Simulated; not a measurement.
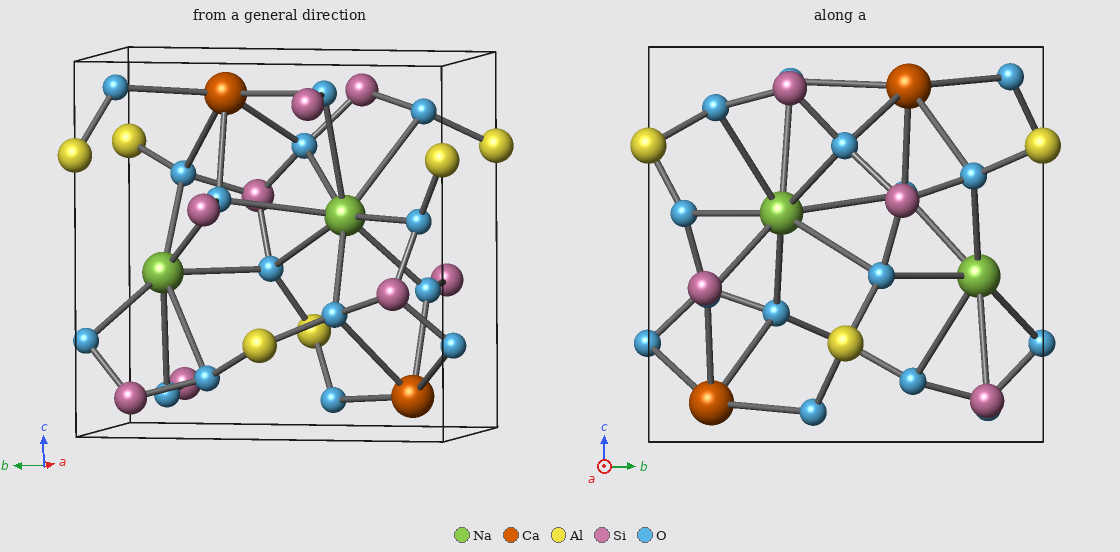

Crystal structure, ball-and-stick style, seen from a general direction and along the a axis. Thin lines show the conventional unit cell, with boundary atoms drawn in all their periodic places.

Cell: a = 5.113 Å, b = 7.710 Å, c = 7.723 Å, α = 90.00°, β = 91.29°, γ = 90.00°.

Which compound is drawn?

Answer. NaCaAlSi₂O₇. The cell holds 2 Na, 2 Ca, 2 Al, 4 Si, 14 O, counting shared atoms by their share.

How far does the bonding extend?

Answer. With all bonds counted the structure is a three-dimensional framework. Leaving out the bonds to Ca and Na, what remains is AlSi2O7 layers parallel to (100).

It goes back to a structure listed in the Materials Project. Earlier steps of the study may have refined or changed the cell and positions. It went into a calculation with the program.

Run time: the run behind this (24 atoms in its input) needed 96 s of wall time on one thread of Arm Neoverse V1. The host was shared, and the program was a development build.
